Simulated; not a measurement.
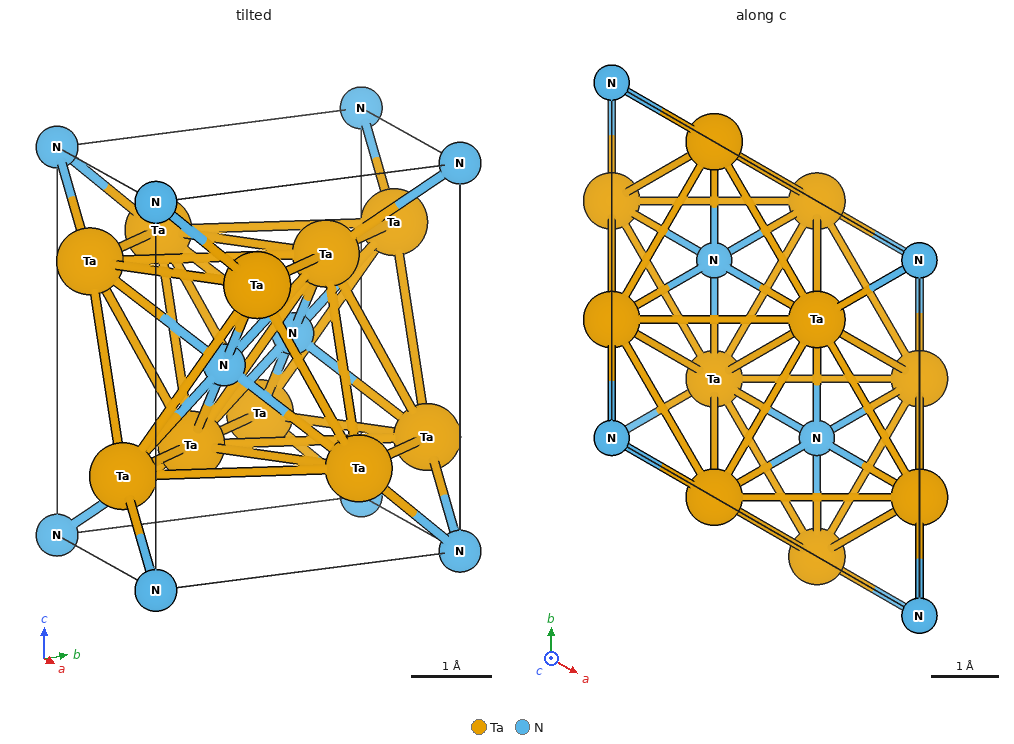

The figure gives a ball-and-stick picture of the atoms, viewed slightly off an axis and along the c axis. The parallelepiped is the conventional unit cell.

Ta₂N, space group P-31m (No. 162), a = 5.314 Å, b = 5.314 Å, c = 4.956 Å, α = 90.00°, β = 90.00°, γ = 120.00°. The model was built from a structure listed in the Materials Project. Earlier steps of the study may have refined or changed the cell and positions. An electronic-structure calculation with the program was run on it.

This one geometry was computed with an electronic-structure code (DFT, plane waves, PAW) at three levels of theory: PBE, r2SCAN and LDA.

Question: Which level gives the highest pressure at this volume, and what does that say about its equilibrium volume?

Answer: Highest: PBE (0.0 GPa), which points to the largest equilibrium volume. Lowest, with the smallest volume: LDA (-13.6 GPa). Levels within 0.5 GPa of each other can't be told apart.

Question: How does the band gap change with the level of theory?

Answer: All levels give a metal.

Question: Collect the results in a table.

Answer:
| level | cutoff (eV) | k-mesh of the run's cell | gap (eV) | pressure (GPa) |
| --- | --- | --- | --- | --- |
| PBE | 420 | 12×12×8 | metal | 0.0 |
| r2SCAN | 500 | 12×12×8 | metal | -4.0 |
| LDA | 420 | 12×12×8 | metal | -13.6 |

Gaps are taken on the k-mesh, the band path or extra points of each run.

Wall times with 9 atoms in the input: LDA single point, 5.4 min; PBE single point, 6.4 min; r2SCAN single point, 8.3 min. They ran on one thread of Intel Xeon Platinum 8259CL (Skylake/Cascade Lake). Launch command: `dft run input.yaml --threads 1 --pin off --max-ram 2560MiB --backend cpu --events-out ev --progress --plain --runs-dir out`. Each time covers all that its run computed. The hosts were shared, so the times are rough. The program was a development build.
